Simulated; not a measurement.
Run report: AlAs, phonon calculation

- system: AlAs (F-43m, 2 atoms in the cell)
- method: DFT PBE, scalar-relativistic, plane waves, PAW, no spin polarisation

The structure derives from an entry of the Crystallography Open Database. It belongs to a series of runs on one base structure; here: zone-centre phonons at 20 GPa.

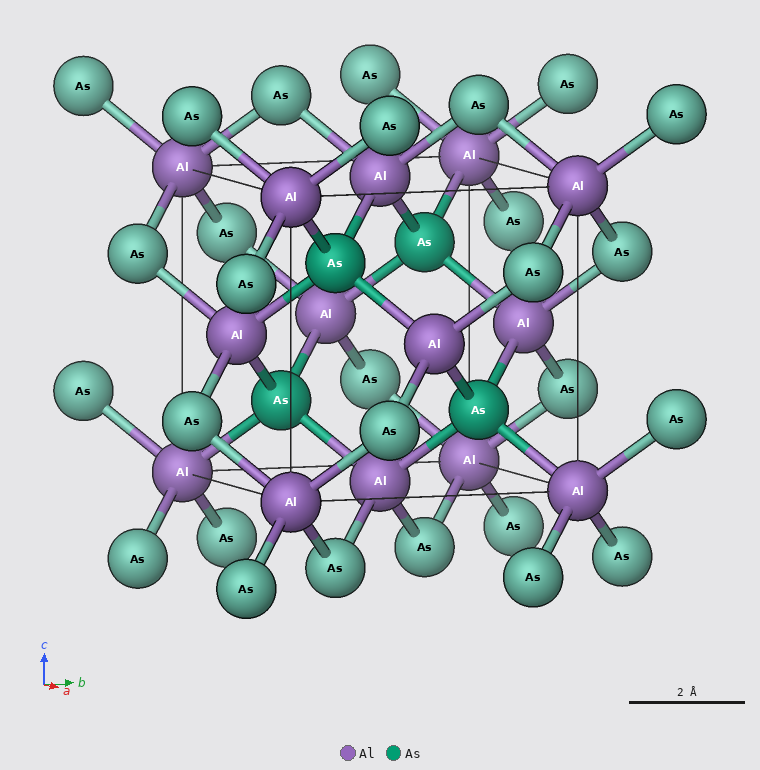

**Figure 1.** The structure (ball-and-stick view of the cell 4 times as large as that of the calculation, set on its symmetry axes, seen slightly off an axis; neighbours outside the cell are drawn fainter). An atom can appear more than once, as a periodic image. Near neighbours in the periodic cell (some may lie outside the picture): Al has 4 As at 2.32 Å; As has 4 Al at 2.32 Å.

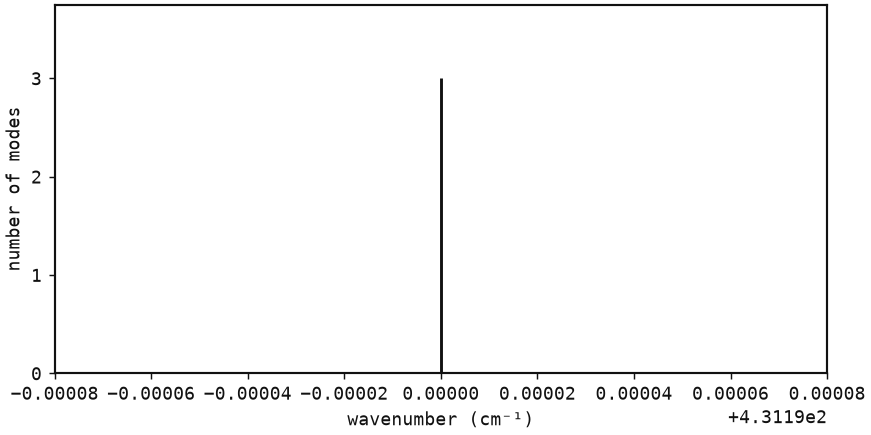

**Figure 2.** Optical phonons at the zone centre (no LO–TO term); neighbouring modes closer than 3 cm⁻¹ are counted in one stick. 3 modes from 431 to 431 cm⁻¹, none imaginary.

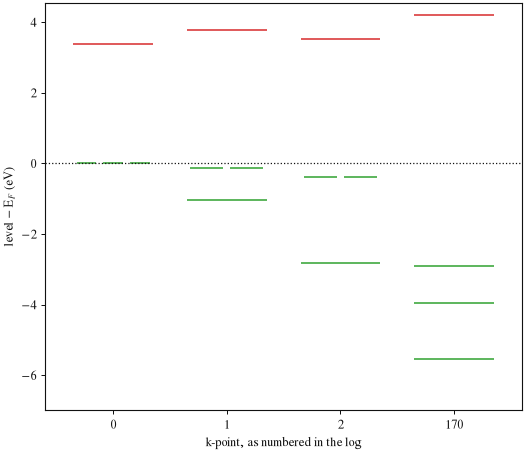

**Figure 3.** Kohn–Sham levels near the Fermi level (dotted) at the few k-points that the log prints; levels within 0.02 eV of each other stand side by side. Among these points the highest filled and lowest empty levels are 3.38 eV apart; the gap on the full mesh, 1.12 eV, has an edge at a point that isn't printed.

These pictures come from the run below.

The input
```yaml
crystal:
  lattice:
    - [0.0, 2.6826264157, 2.6826264157]
    - [2.6826264157, 0.0, 2.6826264157]
    - [2.6826264157, 2.6826264157, 0.0]
  atoms:
    - { symbol: Al, position: [0.0, 0.0, 0.0] }
    - { symbol: As, position: [0.75, 0.75, 0.75] }
basis:
  ecutwfc: 420
kpoints:
  mp_grid: { grid: [10, 10, 10] }
hamiltonian:
  xc: pbe
scf:
  occupations: { method: fixed }
output:
  eigenvalues: true
phonons:
  method: dfpt
  dielectric: true
  rigid_motions: translations
  eigenvectors: true
```

Command:
```bash
dft run input.yaml --threads 1 --pin off --max-ram 1228MiB --backend cpu --events-out ev --progress --plain --runs-dir out
```

Log
```
Engine: dft, aarch64-unknown-linux-gnu
Pseudopotentials: kind: paw
Pseudopotential: Al, paw, valence charge 3, recommended cutoff 420 eV (normal), Al.paw
Pseudopotential: As, paw, valence charge 15, recommended cutoff 420 eV (normal), As.paw
Functional definition: PBE
  parameter kappa = 0.804
  parameter beta = 0.06672455060314922
  exchange = pbe_x(kappa = kappa, mu = beta*pi^2/3)
  correlation = pbe_c(beta = beta)
Crystal: 2 atoms, lattice volume = 38.611 Å³
Basis set: ecut = 420 eV, 749 PW (Γ), exchange–correlation on 54×54×54 points (8 copies of the dense FFT grid, shifted against one another)
Bands: 13, of which v1, the nominal top of the filled ones, is band 9 counted from 1 (8 counted from 0)
Symmetry: 24 space group operations
k-points: 171 of 1000 (irreducible under 4 space group operations, time reversal used)
Non-local potential: Al, projectors of the file, l = 0: 2, l = 1: 2, l = 2: 1
Non-local potential: As, projectors of the file, l = 0: 2, l = 1: 2, l = 2: 3, l = 3: 1
PAW form: soft (Blöchl's): semilocal exchange-correlation on the pseudo side does not see the compensation charge
PAW one-centre angular grid: Al, 110 points (default); XC on 64 Gauss nodes
PAW one-centre angular grid: As, 590 points (default); XC on 64 Gauss nodes
Initial density: superposition of atomic densities (neutral atoms: chi_scale 0, normalization atom), corrected by the library's trained network
Initial wavefunctions: pseudopotential atomic-orbital guess
Functional: x = pbe(κ = 0.804, μ = 0.2195149727645171), c = pbe(β = 0.06672455060314922)
SCF iter   1: F=—  HF=-5394.174525 eV  |F-HF|=—  |Δ(HF+E_count)|=         —  Δρ=9.44e-4  dr2=4.98e-4  ethr=1.77e-3  ⟨swp⟩=4.9  Hψ=11569  notcnv=0  defer=323
preconditioner: auto → none  [insulator: Δε(μ)=1.110 eV  Ē_g=10.788 eV  n_scr=14 (ndim 8)  ℏωp=16.9 eV  f_vac=0.000  ε∞_Penn≈3.5]
SCF iter   2: F=—  HF=-5394.174277 eV  |F-HF|=—  |Δ(HF+E_count)|=   2.48e-4  Δρ=4.02e-4  dr2=4.65e-5  ethr=2.77e-6  ⟨swp⟩=2.4  Hψ=4461  notcnv=0  defer=330
SCF iter   3: F=—  HF=-5394.174317 eV  |F-HF|=—  |Δ(HF+E_count)|=   3.97e-5  Δρ=1.25e-4  dr2=3.09e-6  ethr=2.58e-7  ⟨swp⟩=2.2  Hψ=3904  notcnv=0  defer=321
SCF iter   4: F=—  HF=-5394.174320 eV  |F-HF|=—  |Δ(HF+E_count)|=   3.24e-6  Δρ=5.01e-5  dr2=7.05e-7  ethr=1.71e-8  ⟨swp⟩=2.0  Hψ=3762  notcnv=0  defer=6
SCF iter   5: F=—  HF=-5394.174321 eV  |F-HF|=—  |Δ(HF+E_count)|=   7.19e-7  Δρ=6.92e-6  dr2=1.11e-8  ethr=3.91e-9  ⟨swp⟩=2.0  Hψ=3762  notcnv=0
SCF iter   6: F=—  HF=-5394.174321 eV  |F-HF|=—  |Δ(HF+E_count)|=   2.17e-8  Δρ=7.61e-7  dr2=1.19e-10  ethr=6.17e-11  ⟨swp⟩=3.0  Hψ=3762  notcnv=0
SCF iter   7: F=-5394.174321 eV  HF=-5394.174321 eV  |F-HF|=9.09e-13  |Δ(HF+E_count)|=  2.71e-10  Δρ=5.50e-8  dr2=4.02e-13  ethr=1.00e-12  ⟨swp⟩=6.9  Hψ=11480  notcnv=0
SCF 1 converged in 7 iterations: F = -5394.174321 eV  dr2 = 4.02e-13
  greatest PAW one-centre occupation: 0.999 electrons in one spin orbital (limit 2), on the As atom at site 1 (counted from 0), in its partial waves of l = 2
NSCF: frozen V_eff on 2 k-points
DFPT response loops at Γ: preconditioner auto → none (the input reference at scf.mixing.eps_inf says where Resta's filter doesn't serve); β = 0.50; Broyden in place of MSR1
── the response to a field inside a basis, on 10×10×10 k-points: an SCF that follows is theirs, and a resumed run solves both again ──
Bands: 10, of which v1, the nominal top of the filled ones, is band 9 counted from 1 (8 counted from 0)
k-points: 110 of 1000 (irreducible under 6 space group operations, time reversal used)
Initial density: handed on by an earlier stage of this run
Initial wavefunctions: pseudopotential atomic-orbital guess (no wavefunctions were taken with the density)
Eigensolver: Dense (110 Hₖ)
SCF iter   1: F=—  HF=-5394.172942 eV  |F-HF|=—  |Δ(HF+E_count)|=         —  Δρ=6.47e-5  dr2=6.10e-7  ethr=1.00e-1
preconditioner: auto → none  [insulator: Δε(μ)=1.284 eV  Ē_g=8.356 eV  n_scr=14 (ndim 8)  ℏωp=16.9 eV  f_vac=0.000  ε∞_Penn≈5.1]
SCF iter   2: F=—  HF=-5394.172942 eV  |F-HF|=—  |Δ(HF+E_count)|=   3.00e-7  Δρ=3.91e-5  dr2=2.66e-7  ethr=3.39e-9
SCF iter   3: F=-5394.172942 eV  HF=-5394.172942 eV  |F-HF|=2.52e-8  |Δ(HF+E_count)|=   3.01e-7  Δρ=1.28e-5  dr2=2.97e-8  ethr=1.48e-9
SCF 1 converged in 3 iterations: F = -5394.172942 eV  dr2 = 2.97e-8
DFPT response loops at Γ: mixed as the last ones told, above
SCF converged after 7 iterations
Free energy (F): -5394.174321 eV
Harris-Foulkes:  -5394.174321 eV  (|F-HF|=9.09e-13)
Internal energy: -5394.174321 eV  (E = F + TS)
E sigma→0 (E₀):  -5394.174321 eV
Fermi energy:    8.272171 eV
--- Per-component energies (eV) ---
  E_band       = -235.813505
  E_kinetic    = 132.047358
  E_local      = -1986.488402  (includes V_loc(G=0)·N_el)
  E_nonlocal   = -659.402445
  E_hartree    = 1080.762131
  E_xc         = -121.469404
  E_vxc        = -111.529340  (∫ρ·V_xc dr)
  E_paw        = -2303.064632  (= ΣΔE_a)
  E_vpaw       = 228.035070  (= ΣTr[D̂ρ^β])
  E_aug_tail   = 0.000005  (compensation charges beyond the density's cutoff)
  E_ewald      = -1536.558932
  E_smearing   = -0.000000  (= −TS)
  E_closure    = 0.000000  (closes the sum)
  Σ components = -5394.174321   (vs F -5394.174321, Δ=0.00e0)
--- Band table (eV; the first three rows and the last of 171) ---
  k-point 0: bands = ["-26.1338", "-26.1338", "-26.1338", "-26.1160", "-26.1160", "-4.5813", "8.2722", "8.2722", "8.2722", "11.6553", "12.8636", "12.8636", "12.8636"]
  k-point 1: bands = ["-26.1338", "-26.1336", "-26.1336", "-26.1159", "-26.1159", "-4.4617", "7.2301", "8.1475", "8.1475", "12.0573", "13.0867", "13.0867", "13.2971"]
  k-point 2: bands = ["-26.1336", "-26.1332", "-26.1332", "-26.1159", "-26.1159", "-4.1158", "5.4448", "7.8700", "7.8700", "11.7850", "13.4537", "13.4537", "14.9332"]
  k-point 170: bands = ["-26.1332", "-26.1323", "-26.1302", "-26.1164", "-26.1150", "-2.0890", "2.7185", "4.3286", "5.3622", "12.4646", "13.7594", "15.0758", "15.5870"]
--- Phonons (Γ-DFPT): 2 representative perturbations + reference, on 171 of 1000 k-points (Σ response iterations 6) ---
  k mesh reduced under 4 symmetry operations, with k and −k counted as one. Each operation leaves every solved perturbation unchanged. A smaller set is not considered because the run solves the response to a homogeneous field
  ASR residual: 7.027e-5 → 0.000e0 eV/Å²; symmetrization residual: 7.070e-7 eV/Å²
  ASR residual per site (eV/Å²): 2.60e-5 7.03e-5
  Γ frequencies (cm⁻¹): 0.00 0.00 0.00 431.19 431.19 431.19
  ε∞ (high-frequency dielectric tensor):
        8.782996     0.000000     0.000000
        0.000000     8.782996     0.000000
        0.000000     0.000000     8.782996
  ε⁰ (static dielectric tensor: ions relaxed, cell fixed):
       10.214125    -0.000000     0.000000
       -0.000000    10.214125     0.000000
        0.000000     0.000000    10.214125
  ε⁰ − ε∞ (ionic part):
        1.431129    -0.000000     0.000000
       -0.000000     1.431129     0.000000
        0.000000     0.000000     1.431129
  softest optical mode at Γ: 431.19 cm⁻¹; the repairs (sum rule, projections) moved no ω² at Γ by more than (0.55 cm⁻¹)²
  Born effective charges Z* (e; rows j = field, columns β = displacement):
    site 0:
         2.03512    0.00000    0.00000
        -0.00000    2.03512    0.00000
        -0.00000    0.00000    2.03512
    site 1:
        -2.03512   -0.00000   -0.00000
         0.00000   -2.03512   -0.00000
         0.00000   -0.00000   -2.03512
  Z* charge neutrality: 9.482e-5 e pre-enforcement
  solved inside a basis spanned on kpoints, on 10×10×10 k-points, its susceptibility summed on 14×14×14: ε∞ is read to err by 2.4e-2, Z* by 1.6e-2 e (field_mesh: kpoints solves on kpoints); Z* is corrected for what the basis lacks
  optical modes at Γ without the LO–TO term, one row a degenerate level:
      ω (cm⁻¹)  modes    IR ((D/Å)²/amu)
        431.19      3            14.4504
  optical modes at Γ + LO–TO along q̂ = [1.0000, 0.0000, 0.0000]:
      ω (cm⁻¹)  modes    IR ((D/Å)²/amu)
        431.19      2             9.6336
        464.99      1             4.8168
  optical modes at Γ + LO–TO along q̂ = [0.0000, 1.0000, 0.0000]:
      ω (cm⁻¹)  modes    IR ((D/Å)²/amu)
        431.19      2             9.6336
        464.99      1             4.8168
  optical modes at Γ + LO–TO along q̂ = [0.0000, 0.0000, 1.0000]:
      ω (cm⁻¹)  modes    IR ((D/Å)²/amu)
        431.19      2             9.6336
        464.99      1             4.8168
```

File optical_modes.tsv
```
# format = dft-optical-modes/1
# cell_volume_ang3 = 3.8610958765772054e1
# eps_inf = 8.782995655413679e0 0e0 2.8912057932946782e-18 0e0 8.782995655413684e0 1.6653345369377348e-16 2.8912057932946782e-18 1.6653345369377348e-16 8.782995655413682e0
# One row of degenerate optical modes each, rigid motions of the cell and of its bodies left out; wavenumber_inv_cm is that of the modes' mean omega^2, negative where that is. nan stands for what is not given.
# A row whose q is 0 0 0 is without the LO-TO term; the others hold that term of the approach to the zone centre along q, a Cartesian unit vector.
# oscillator_strength: the sum of Re conj(p) p^T over the row's modes, p that of Z* e/sqrt(mass) over the atoms, about the cell's centre of mass, e the mode's unit eigenvector; ir_intensity: its trace, 23.0708 in its unit to 1 in that of the other. The rows at q 0 0 0 hold the undamped dielectric function at nu cm^-1, of a cell of V A^3: eps_inf + (4.92064e7/V) sum oscillator_strength/(nu_row |nu_row| - nu^2). That is of the vibrations: a cell of net charge Q e and mass M amu holds -(4.92064e7/V) Q^2/(M nu^2) besides, of its free fall, and where the turns of a body are left out the sum lacks their strength.
# q_x	q_y	q_z	wavenumber_inv_cm	degeneracy	ir_intensity[(D/angstrom)^2/amu]	oscillator_strength_xx[e^2/amu]	oscillator_strength_xy[e^2/amu]	oscillator_strength_xz[e^2/amu]	oscillator_strength_yy[e^2/amu]	oscillator_strength_yz[e^2/amu]	oscillator_strength_zz[e^2/amu]
0e0	0e0	0e0	4.3118529992776456e2	3	1.445037197496423e1	2.0878321389996662e-1	-1.4236632292544344e-18	1.4064286489613294e-19	2.087832138999668e-1	2.7755575615628914e-17	2.0878321389996662e-1
1e0	0e0	0e0	4.3118529992776456e2	2	9.633581316642818e0	1.6970668575705062e-35	7.117736832648879e-19	1.7425753788798943e-18	2.0878321389996668e-1	1.3877787807814457e-17	2.087832138999666e-1
1e0	0e0	0e0	4.649895563539519e2	1	4.816790658321409e0	2.0878321389996662e-1	-2.135436912519323e-18	-1.601932513983762e-18	2.184127125054658e-35	1.638458263874033e-35	1.2291159482715222e-35
0e0	1e0	0e0	4.3118529992776456e2	2	9.633581316642818e0	2.0878321389996662e-1	-2.135436912519323e-18	1.406428648961327e-19	2.184127125054658e-35	9.951279863328208e-30	2.0878321389996662e-1
0e0	1e0	0e0	4.649895563539518e2	1	4.816790658321412e0	2.4265445805006152e-36	7.117736832648879e-19	8.089370293794123e-36	2.0878321389996674e-1	2.372839524802603e-18	2.696752916718244e-35
0e0	0e0	1e0	4.311852999277646e2	2	9.63358131664282e0	2.0878321389996662e-1	-1.4236632292544352e-18	-1.601932513983762e-18	2.0878321389996674e-1	2.1355961675906116e-18	3.413568857983357e-35
0e0	0e0	1e0	4.649895563539518e2	1	4.816790658321409e0	1.454412399520445e-35	-1.9148461741616343e-34	1.7425753788798946e-18	2.5210427743261998e-33	-2.2942349766384268e-17	2.0878321389996662e-1
```

Results in brief

```csv
quantity,value
outcome,converged
space group (tolerance 0.01 Å),F-43m (216)
electrons treated,18
free energy,−5394.1743 eV
Fermi energy,8.272 eV
gap on the k-point mesh,1.12 eV
"ε∞ (xx, yy, zz)","8.78, 8.78, 8.78"
Born charges (mean of the diagonal),Al1 (2.04 e); As2 (−2.04 e)
hardware,"1 thread of Arm Neoverse N1, 54 GiB of memory available, shared host"
wall time,2.3 min
peak memory,0.56 GiB
```
